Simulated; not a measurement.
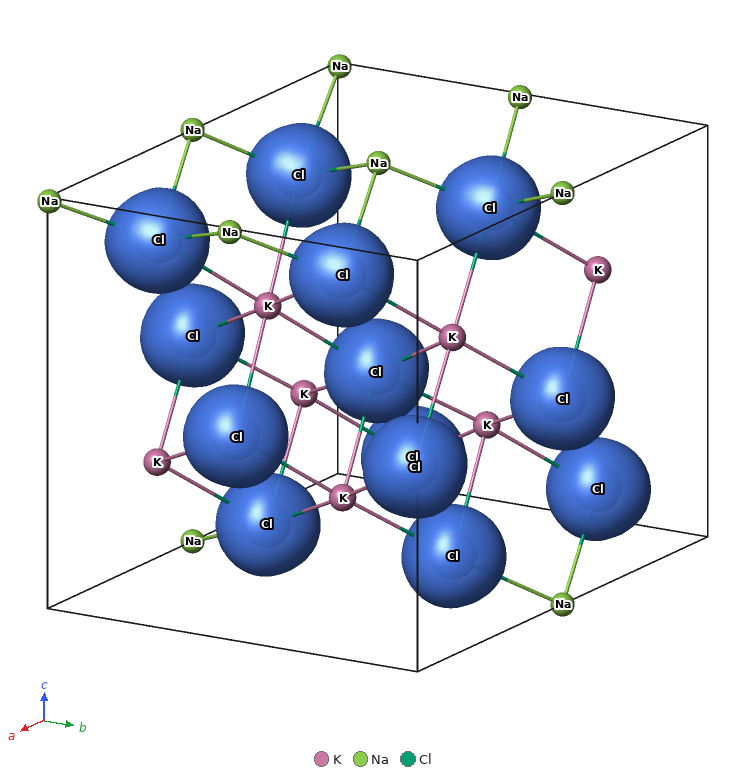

*K$_{7}$Na$_{4}$Cl$_{12}$ (cell charge −1, with a compensating background) (cell with a defect). Isosurface of the electron localisation function at 0.8 (blue), seen at an oblique angle. Core shells and regions of very low density are left out. Sticks mark near contacts.*

Method: DFT PBEsol, scalar-relativistic, plane waves, PAW.

Identify the bonds, lone pairs and shells in this picture.

The surface consists of twelve regions wrapped around Cl (the valence shell of each), counted in one cell of 23 atoms. Regions shared between cells count once. Along the contacts the grid gives the following. Na–Cl (2.78 Å): the ELF peaks at about 0.90 in the valence shell of Cl, 0.8 Å from its nucleus, and falls to about 0 next to Na (a largely ionic contact). K–Cl (3.00 Å): the ELF peaks at about 0.85 in the valence shell of Cl, 0.8 Å from its nucleus, and drops to about 0.05 between the two atoms; an ionic contact with no shared pair.

Metal or insulator at this level of theory?

It is gapped, with a Kohn–Sham gap of 4.9 eV at the computed k-points (the band edges may lie off the mesh, which would make the gap smaller).

The PBEsol relaxation behind this (23 atoms in its input) took 57 s of wall time on 4 threads of Arm Neoverse V1, with a peak memory of 1.7 GiB. The command was `dft run input.yaml --threads 4 --pin off --max-ram 9216MiB --backend cpu --events-out ev --progress --plain --runs-dir out`. The host was shared, and the program was a development build.
